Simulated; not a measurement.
# SiO₂: molecular dynamics (part 6 of 6)

The same run, continued: SiO₂ (P-4c2, 24 atoms in the cell); DFT PBE, scalar-relativistic, plane waves, PAW, no spin polarisation; cutoff 420 eV, 2×2×1 k-mesh, Fermi–Dirac smearing of 0.2585 eV. The structure derives from a Materials Project entry. It belongs to a series of runs on one base structure; here: dynamics (NVT, Langevin thermostat) at 3000 K, volume × 1.1.

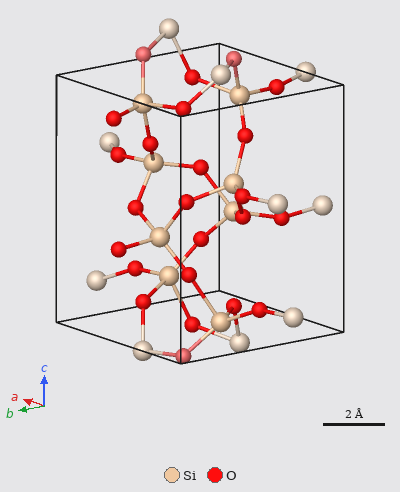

*The geometry at step 237 of the log (ball-and-stick view of the cell of the calculation, seen at an oblique angle; neighbours outside the cell are drawn fainter).*

**Trajectory as extended XYZ, continued**
```
24
Lattice="6.7924 0.0000 0.0000 0.0000 6.7924 0.0000 0.0000 0.0000 8.4802" Properties=species:S:1:pos:R:3:forces:R:3 step=174 time_fs=348.0 energy=-14176.72772 temperature=3400.9 pressure_GPa=-4.48
Si    2.9347    5.3654    3.7349   -1.2589   0.6581  -1.5777
Si    3.4715    5.5236    7.8691    0.1286   0.0123  -1.9218
Si    5.1381    3.8118    5.2459   -4.4416   2.1879  -1.0696
Si    1.3135    3.2324    5.1912    7.6891   0.7889   2.5061
Si    4.9238    3.6227    1.2713    2.4393   1.3915  -8.0023
Si    2.9197    1.9605    7.8463   -0.3945  -0.6908  -0.8783
Si    1.2626    4.1970    0.8575    1.8045   2.1601   1.7622
Si    3.3910    1.8986    3.4859    4.9961  -2.3107  -1.2959
O     4.3561    4.2740    6.6949    0.7353   1.3563  -1.0341
O     4.4543    2.3254    4.7273    0.8913   0.4430   0.0537
O     3.9985    4.8574    0.7539    0.7787   2.7014  -1.5906
O     3.6438    0.3359    7.3825   -1.5384  -0.0301   1.1206
O     4.3443    2.4649    8.3788    2.7118   0.7812   2.2395
O     4.0259    3.4214    2.4207   -4.0089  -6.2410   7.6666
O     2.1162    2.4634    4.0378   -4.7568   0.5709  -0.3743
O     1.9522    4.8687    5.0912    1.7278  -0.6271  -1.6992
O     1.8291    5.3744    8.0364   -1.2538  -2.4873   1.3543
O     1.6907    4.8769    2.2996    2.6950   0.3384   2.2129
O     1.8193    2.2575    6.4958    0.4918   1.0027   0.9141
O    -0.3360    4.3051    1.4559   -1.1377  -2.6246  -2.4410
O     3.1763    0.1156    2.9938   -0.2681   4.2467   1.2761
O     4.5691    5.3191    4.1260   -0.0666  -3.5249   1.9310
O     2.0378    2.7210    0.6657   -1.5081  -0.4948  -1.3950
O    -0.0769    3.6534    4.8659   -6.4559   0.3920   0.2427
24
Lattice="6.7924 0.0000 0.0000 0.0000 6.7924 0.0000 0.0000 0.0000 8.4802" Properties=species:S:1:pos:R:3:forces:R:3 step=189 time_fs=378.0 energy=-14174.40875 temperature=3011.8 pressure_GPa=-9.03
Si    3.0126    5.5803    3.4904    2.0157   1.8877   3.7576
Si    3.8840    5.5020    7.5347   -4.7601   2.3942   6.8569
Si    4.8712    3.7226    5.2221    2.7168   3.5171   0.0665
Si    1.3314    3.3068    4.9832    3.9819   0.5160   0.6754
Si    4.9893    3.7224    1.3524    1.6846   2.6523  -3.3446
Si    2.7330    1.9588    7.9736   -0.3609   1.6219   0.8897
Si    1.5806    4.4960    0.9272   -2.6576  -3.2837  -3.3007
Si    3.5396    2.0903    3.5804   -2.3883  -1.9290  -1.8136
O     4.4389    4.1410    6.9470    2.0911  -1.5157  -4.0488
O     4.3121    2.2118    5.0191   -0.0672   0.3631   0.4677
O     4.4779    5.3525    0.7571   -0.8103  -2.1984  -0.8535
O     3.4452    0.4271    7.8542   -0.0657   0.2401  -1.7507
O     4.2226    2.4054    9.2803   -0.8402  -0.0774  -3.1734
O     4.2504    3.4458    2.8396    0.7523   0.1359   1.3226
O     1.8716    2.3370    3.6723    1.4027   1.0726   2.0314
O     1.9956    4.9384    4.6941    0.2250  -1.2353   2.1188
O     2.0841    5.0679    7.8550    1.5061   0.3687   2.2036
O     1.9458    4.8914    2.5169   -0.2179   0.3284  -5.3101
O     1.8912    2.5790    6.5307    0.4079  -0.1078  -1.8035
O    -0.1312    4.1399    0.8045   -1.9940   0.9031   2.4366
O     3.5262    0.5601    2.9621   -0.5324  -2.8341   1.2246
O     4.4646    5.3170    4.6128   -0.5990  -1.3975  -1.0220
O     1.5059    2.7776    0.4598    4.0287  -1.7598   0.2140
O    -0.1635    3.5210    4.5979   -5.5190   0.3374   2.1555
24
Lattice="6.7924 0.0000 0.0000 0.0000 6.7924 0.0000 0.0000 0.0000 8.4802" Properties=species:S:1:pos:R:3:forces:R:3 step=205 time_fs=410.0 energy=-14175.56650 temperature=3760.6 pressure_GPa=1.31
Si    3.2794    5.8253    3.4706   -3.9305  -1.0377  -0.4762
Si    3.4730    5.7618    7.9143    1.6497  -2.1415  -2.9074
Si    4.9025    3.9795    5.3514    1.1812  -5.7288   5.2852
Si    1.3136    3.2950    5.1368    4.7805  -0.5120  -0.4512
Si    4.9601    3.7149    1.1290    0.7461   1.0816  -0.2662
Si    2.8678    2.0579    8.1257   -1.7970   0.8396  -4.2532
Si    1.3785    4.1403    0.7317   -5.0994  -3.5182   8.6111
Si    3.6740    2.2187    3.6728   -1.6659   0.2169  -0.3312
O     4.2482    4.5736    6.8684    1.3151   0.8947  -2.3912
O     4.1255    2.3661    5.1566    3.3700   3.4645   2.8343
O     4.3132    5.2192    0.6187    3.9005  -1.3416   5.2105
O     3.5261    0.5852    7.7555   -1.8624  -1.9681  -0.0691
O     4.3537    2.5500    8.5780    0.2593   1.6347   1.8055
O     4.8075    3.1177    2.8477   -0.3127   0.9274  -4.6417
O     2.0682    2.4190    3.7326   -1.8023   0.3205   0.4668
O     2.0833    4.6684    4.8033   -1.2296   2.5065  -0.2562
O     2.2019    4.8518    8.2880    2.0965   4.8896  -9.7151
O     2.2187    5.1749    1.9410    0.8603   0.8431   4.2595
O     2.0426    2.5421    6.5119   -0.5342  -0.1944   1.4930
O    -0.2427    4.0865    0.7300   -1.1784   0.0595   1.0486
O     3.9125    0.6612    3.4163   -1.0062  -6.2079  -1.4212
O     4.2081    4.9480    4.4487    1.1708   5.0957  -4.9385
O     1.5898    2.5093    0.6254    2.3789  -1.1595   0.0054
O    -0.2619    3.4277    5.0478   -3.2901   1.0356   1.0982
24
Lattice="6.7924 0.0000 0.0000 0.0000 6.7924 0.0000 0.0000 0.0000 8.4802" Properties=species:S:1:pos:R:3:forces:R:3 step=221 time_fs=442.0 energy=-14177.73342 temperature=2694.6 pressure_GPa=-7.05
Si    2.9788    5.5414    3.6108    4.0547   1.5975  -4.7951
Si    3.4307    5.3977    7.9660    0.8509   3.9011   1.3231
Si    4.8238    4.0379    5.3412    2.5669  -1.1802  -0.7943
Si    1.5054    3.4399    5.1836   -2.7356  -3.0725  -0.3160
Si    5.0255    3.5819    0.9805   -0.5110   1.0934   3.2274
Si    3.0401    1.9036    8.0128   -6.5447  -2.0067  -0.5722
Si    1.3734    4.0837    1.1633   -1.6932  -5.7329  -9.6808
Si    3.7288    2.0087    3.8382   -1.3366  -3.1645  -6.9585
O     4.3095    5.0122    6.5981    0.3198  -1.3553  -0.7956
O     3.9266    2.3773    5.3378    3.8657   3.3457   2.2537
O     4.3129    5.3205    1.0345    0.2806  -4.1030  -3.7445
O     3.3134    0.3188    7.8043   -0.2053   0.3517  -0.2765
O     4.3712    2.5706    8.3065    5.2713   3.5652   0.1999
O     4.7769    2.5587    2.4138   -0.8329   0.7988   0.4246
O     2.1055    2.3565    3.8455   -1.5847   2.2709   0.6937
O     2.0367    4.9429    4.7077   -1.6115  -0.4629   1.9109
O     1.8934    4.9836    7.9924   -0.3271  -1.9994   2.2384
O     2.1471    4.9095    2.0634    3.7118   4.9275   8.4840
O     1.6912    2.6868    6.5781    2.4347  -0.8800   1.9492
O    -0.1999    4.1482    0.7382   -0.9381  -1.6709   1.2748
O     3.6674    0.2771    3.2460   -1.7756   0.8155   2.1100
O     4.5781    4.8476    3.7539   -1.8982  -1.4365   3.6651
O     2.1412    2.3780    0.8761   -1.5364   2.3140  -0.4707
O    -0.3843    3.3620    5.4452    0.1745   2.0835  -1.3507
24
Lattice="6.7924 0.0000 0.0000 0.0000 6.7924 0.0000 0.0000 0.0000 8.4802" Properties=species:S:1:pos:R:3:forces:R:3 step=237 time_fs=474.0 energy=-14179.33112 temperature=3212.2 pressure_GPa=-6.56
Si    2.9559    5.4099    3.5069    2.0589   0.7071   1.2893
Si    3.7608    5.4993    7.9338   -3.2643   0.7052   0.6998
Si    5.0988    4.0319    5.3931   -2.1624   2.6048  -2.5318
Si    1.3520    3.5476    5.3755    9.5067  -1.7854  -2.6036
Si    5.1332    3.3615    1.3918    0.1927  -0.0256  -5.3336
Si    3.0197    2.0291    7.8144    4.7924  -2.0454   0.5975
Si    1.5085    3.9649    0.6652    1.3123   1.4266   5.0194
Si    3.5910    1.8373    3.6846    0.8362  -1.5714   1.5310
O     4.0584    4.9615    6.4006    2.3011  -0.5813   2.5810
O     4.4158    2.5847    5.1385    0.4132  -1.5699  -0.3904
O     4.5343    4.8936    0.8756   -0.3926   0.9960  -0.9312
O     3.2224    0.3332    7.7863    1.3279   1.2561  -0.0423
O     4.7418    2.6879    8.1767   -1.2073  -0.8399   0.5569
O     4.6634    2.3827    2.5973    0.6888   0.7058  -1.2800
O     2.2258    2.5027    3.8939   -4.9377   2.7527   2.7364
O     2.1065    4.9451    4.8102   -0.2508  -0.9366   1.5958
O     1.9250    5.2128    8.0907    0.7150  -3.0120   1.0347
O     2.1098    4.8365    2.2961   -0.4513  -1.3746  -2.9567
O     1.9172    2.6366    6.7579   -0.9740   0.9765  -1.8307
O     0.0177    3.4896    1.3189    0.0911   0.4152  -0.9818
O     3.0262    0.2752    3.3302    1.8336   0.6842   0.6453
O     4.6924    5.0901    4.0994   -1.3759  -1.1654  -1.3101
O     2.5843    2.6034    0.7693   -3.5528   1.7871   0.4859
O     0.0114    4.2032    5.3307   -7.5008  -0.1100   1.4191
24
Lattice="6.7924 0.0000 0.0000 0.0000 6.7924 0.0000 0.0000 0.0000 8.4802" Properties=species:S:1:pos:R:3:forces:R:3 step=253 time_fs=506.0 energy=-14179.66652 temperature=3214.5 pressure_GPa=-4.20
Si    2.9911    5.4686    3.5119   -2.5879   3.1844   3.0353
Si    3.7120    5.5536    8.1770    5.6177   3.4690  -6.5123
Si    5.0006    4.2489    5.2121    0.4995  -1.9533   3.5030
Si    1.5579    3.7768    5.3546   -1.6298  -3.5652   1.7191
Si    5.2849    3.3246    1.0875   -1.3458   0.2996   2.4776
Si    3.4259    1.9841    7.8602   -0.2021  -0.3562  -0.6076
Si    1.7352    3.8916    0.9557   -0.6883   2.4530   1.3297
Si    3.4775    1.8538    3.7547   -0.0727   1.5519   1.3115
O     4.3756    4.7511    6.8210    1.6135   0.0597  -2.8587
O     4.6811    2.5371    5.0806   -2.1186   0.6916  -1.1634
O     4.3805    4.8405    0.8943    4.9975  -2.6346   3.6175
O     3.5200    0.3114    7.5819    0.4821   1.5168   1.8676
O     5.1631    2.3854    8.2485   -3.1806  -0.3626  -0.0043
O     4.4508    2.5538    2.6234    0.5743   0.5801  -2.8472
O     1.9223    2.5584    4.2438    1.4929   0.5283  -0.3830
O     2.2495    5.1620    5.0143    0.0819   0.2404  -0.8435
O     2.3971    4.9188    8.1812  -11.1889  -3.8861   2.1944
O     2.2537    4.9270    2.2976   -2.9679  -3.2701  -3.9579
O     2.2883    2.6578    6.9064   -0.5754   1.3496  -3.4195
O     0.0932    3.3661    1.4916    1.5388   1.8914  -1.3526
O     2.8829    0.3009    3.3975    1.4575   2.8228   0.3917
O     4.4429    5.1517    3.8706    5.5290  -2.2277   2.2966
O     2.4962    2.5412    0.7040    1.4407  -2.0099   1.3405
O    -0.1186    4.1647    5.6135    1.2327  -0.3731  -1.1347
24
Lattice="6.7924 0.0000 0.0000 0.0000 6.7924 0.0000 0.0000 0.0000 8.4802" Properties=species:S:1:pos:R:3:forces:R:3 step=268 time_fs=536.0 energy=-14179.07385 temperature=1908.9 pressure_GPa=-9.22
Si    2.9973    5.7039    3.6696    0.3169  -2.2971   1.2396
Si    3.7208    5.3179    8.0071   -0.3633   0.5462   0.8886
Si    5.2800    4.1074    5.4632   -5.3198  -0.0388  -2.9842
Si    1.6590    3.5367    5.3553   -1.3692   2.9591   5.4246
Si    5.3505    3.3730    0.9636   -3.9998  -0.2242   1.4892
Si    3.4980    1.7726    7.9472   -2.2854   1.8687   0.0157
Si    1.6370    3.8693    1.0547    2.6642   2.0692  -0.8023
Si    3.4815    2.2824    3.5895   -0.6558  -2.6992  -4.1448
O     4.8620    4.7677    6.9156   -2.1950  -0.0570  -0.2903
O     4.2725    2.5714    4.8581    3.1558   1.7110   4.2494
O     4.6372    4.8908    1.0057   -1.9162   0.3082  -3.2466
O     3.8243    0.1695    7.7704   -1.4246   0.8303   0.1689
O     5.0513    2.2490    8.2354   -0.9078   1.2443  -0.0530
O     4.5632    2.7619    2.2748   -0.6460  -1.3418   2.2499
O     1.6186    2.6461    4.1127    3.1533  -2.9523  -3.8998
O     2.0200    5.1560    5.1346    2.7008   0.7024  -2.2464
O     1.9407    5.0114    8.0458    3.2597  -1.4105   3.4718
O     1.9253    4.7813    2.5521    1.7855   0.4111  -1.2038
O     2.5254    2.8459    6.7388    0.3298  -1.6513   0.5627
O     0.0858    3.5793    0.9694    1.9613  -0.0683   0.4358
O     3.3643    0.5078    3.3934   -0.8901  -0.2141   0.3647
O     4.7235    4.8284    4.0059   -2.0886   2.1922   1.1695
O     2.5373    2.4108    0.9754   -0.5127   0.3993  -2.3880
O    -0.0381    3.9536    5.7774    5.2471  -2.2875  -0.4712
24
Lattice="6.7924 0.0000 0.0000 0.0000 6.7924 0.0000 0.0000 0.0000 8.4802" Properties=species:S:1:pos:R:3:forces:R:3 step=284 time_fs=568.0 energy=-14181.49674 temperature=2112.1 pressure_GPa=-2.12
Si    3.1653    5.8082    3.5938    2.6797  -1.0521  -0.9615
Si    3.8331    5.6985    7.9253   -1.0200  -6.4814  -1.2196
Si    5.2114    4.0630    5.2337    1.9047   3.1453   2.3808
Si    1.9456    3.4913    5.3274   -3.7836   1.2339   1.8581
Si    5.2517    3.4251    1.1300    1.5987   2.0931  -2.4513
Si    3.2254    1.9953    8.0262    2.4288  -0.4653  -3.8194
Si    1.7268    4.1001    1.1143   -1.7455   1.0166  -4.4287
Si    3.7567    2.1777    3.5820   -1.6812  -0.6757   3.2808
O     4.4216    5.0581    6.4646    1.1107  -1.1153   0.5686
O     4.4644    2.7149    4.9559    0.1353  -1.7641   0.6348
O     4.6720    4.9245    0.6011    0.7748   0.1897   2.1243
O     3.4810    0.3751    7.6800   -0.7442   4.1755   0.8027
O     4.8338    2.4064    8.4344   -1.6968  -1.1709  -1.0718
O     4.7123    2.8381    2.5770    2.3140   1.9593  -4.0149
O     2.2573    2.6962    3.9878   -0.1946  -1.0361  -2.4677
O     2.2833    5.2090    4.7110   -2.8420  -2.5168   4.8556
O     2.3325    4.9316    8.2379   -0.3348   0.8191   0.3595
O     2.0888    4.9430    2.4140    1.6312   1.5010   0.4272
O     2.4828    2.4186    6.5372    0.3821   1.2559   1.0311
O     0.0763    3.6878    0.6837    1.3354   0.2409   2.9957
O     3.7204    0.5982    3.4062   -1.6023  -2.6256  -0.6987
O     4.6888    5.1967    4.0872    0.6148  -0.6384  -1.6624
O     2.4891    2.7042    0.7232   -1.3987  -1.0512   2.9608
O     0.1199    3.2735    5.6329    0.1334   2.9625  -1.4843
24
Lattice="6.7924 0.0000 0.0000 0.0000 6.7924 0.0000 0.0000 0.0000 8.4802" Properties=species:S:1:pos:R:3:forces:R:3 step=300 time_fs=600.0 energy=-14182.15490 temperature=2018.0 pressure_GPa=-8.36
Si    3.2717    5.5834    3.6096    0.8982   1.4209  -0.0383
Si    3.8241    5.7066    7.7979   -1.3735  -1.4189  -0.9836
Si    5.3616    4.2850    5.1064    0.6592   0.1674   0.2782
Si    1.7597    3.3828    5.1555    0.9419   1.5564   1.4577
Si    5.3358    3.8081    1.0806   -1.3875  -2.0928  -0.6778
Si    3.2214    2.2368    8.0416    2.6104  -2.6718   1.6997
Si    1.8444    4.3022    1.1514   -1.7442  -2.7521  -3.0051
Si    3.8110    2.1027    3.5676    1.6448  -0.6485   1.2481
O     4.5087    5.2301    6.2616    1.7864  -0.0940   2.0379
O     4.5769    2.9333    5.0572   -2.5680  -4.5091  -1.7509
O     4.4900    5.2355    0.7231    2.8170  -2.0191   1.2014
O     3.6976    0.4575    7.8748   -1.1367   4.6183  -0.0592
O     4.8961    2.7632    8.2066   -1.6737   1.2163   1.1745
O     4.6122    2.8073    2.3752    1.6775   1.2254  -1.6226
O     2.3008    2.5933    3.8394   -1.0041   0.1655   0.6767
O     2.4651    4.9920    5.0314   -0.4090  -0.7382  -2.2631
O     2.2539    5.0829    8.2143    0.4763  -0.8462  -0.8765
O     2.2641    5.3758    2.2271    1.4858  -0.2234   3.7095
O     2.3206    2.4897    6.7407   -1.5502   1.8630  -3.0163
O     0.1507    4.0297    1.1552    0.4651   0.2354   0.2840
O     3.5494    0.4487    3.2824    0.5440   0.1093   1.6963
O     5.0202    5.0134    3.6879   -2.7907   2.0462  -0.5028
O     2.4335    2.5822    1.0998   -0.1586   2.3156  -2.7955
O     0.1683    3.6114    4.7917   -0.2103   1.0742   2.1277
```

The run was set up as follows.

**Input file**
```yaml
crystal:
  lattice:
    - [6.7924463908, 0.0, 0.0]
    - [0.0, 6.7924463908, 0.0]
    - [0.0, 0.0, 8.4802239507]
  atoms:
    - { symbol: Si, position: [0.4631186131, 0.7594064458, 0.4027098213] }
    - { symbol: Si, position: [0.5368813869, 0.7594064458, 0.9027098213] }
    - { symbol: Si, position: [0.7594064458, 0.5368813869, 0.5972901787] }
    - { symbol: Si, position: [0.2405935542, 0.4631186131, 0.5972901787] }
    - { symbol: Si, position: [0.7594064458, 0.4631186131, 0.0972901787] }
    - { symbol: Si, position: [0.4631186131, 0.2405935542, 0.9027098213] }
    - { symbol: Si, position: [0.2405935542, 0.5368813869, 0.0972901787] }
    - { symbol: Si, position: [0.5368813869, 0.2405935542, 0.4027098213] }
    - { symbol: O, position: [0.6682551805, 0.6682551805, 0.75] }
    - { symbol: O, position: [0.6688653194, 0.3057556304, 0.5657208049] }
    - { symbol: O, position: [0.6688653194, 0.6942443696, 0.0657208049] }
    - { symbol: O, position: [0.5, 0.0, 0.8800061982] }
    - { symbol: O, position: [0.6942443696, 0.3311346806, 0.9342791951] }
    - { symbol: O, position: [0.6682551805, 0.3317448195, 0.25] }
    - { symbol: O, position: [0.3057556304, 0.3311346806, 0.4342791951] }
    - { symbol: O, position: [0.3311346806, 0.6942443696, 0.5657208049] }
    - { symbol: O, position: [0.3057556304, 0.6688653194, 0.9342791951] }
    - { symbol: O, position: [0.3317448195, 0.6682551805, 0.25] }
    - { symbol: O, position: [0.3317448195, 0.3317448195, 0.75] }
    - { symbol: O, position: [0.0, 0.5, 0.1199938018] }
    - { symbol: O, position: [0.5, 0.0, 0.3800061982] }
    - { symbol: O, position: [0.6942443696, 0.6688653194, 0.4342791951] }
    - { symbol: O, position: [0.3311346806, 0.3057556304, 0.0657208049] }
    - { symbol: O, position: [0.0, 0.5, 0.6199938018] }
basis:
  ecutwfc: 420
kpoints:
  mp_grid: { grid: [2, 2, 1], shift: [0.5, 0.5, 0.0] }
hamiltonian:
  xc: pbe
scf:
  occupations: { method: fermi_dirac, width: 0.2585 }
  lower_state_search: "off"
  convergence: { dr2_threshold: 1.0e-07 }
output:
  forces: true
  stress: true
md:
  timestep: 2.0
  n_steps: 300
  ensemble: nvt_langevin
  temperature: 3000.0
  initial_velocities: maxwell_boltzmann
  seed: 69267
  friction: 0.02
```

Command:
```bash
dft run input.yaml --threads 4 --pin off --max-ram 9216MiB --backend cpu --events-out ev --progress --plain --runs-dir out
```

**Results in brief**

```tsv
quantity	value
outcome	finished
mean temperature over the second half	2845 K
trajectory	300 steps, 600 fs
ensemble	nvt_langevin
temperature in the input	3000.0 K
time step	2.0 fs
space group of the start (tolerance 0.01 Å)	P-4c2 (116)
electrons treated	128
potential energy (free energy of the electrons) (last step)	−14182.1549 eV
Fermi energy (last step)	2.980 eV
pressure (without the kinetic term) (last step)	−10.07 GPa
largest force (length of the vector) (last step)	5.476 eV/Å
hardware	4 threads of Arm Neoverse V1, 24 GiB of memory available, shared host
wall time	13 min (CPU time 53 min)
peak memory	0.7 GiB
```

The k-point mesh is coarse (a preliminary or cheap run), so energies and forces are approximate. Warnings of the run: the SCF threshold is looser than advised for the printed stress.
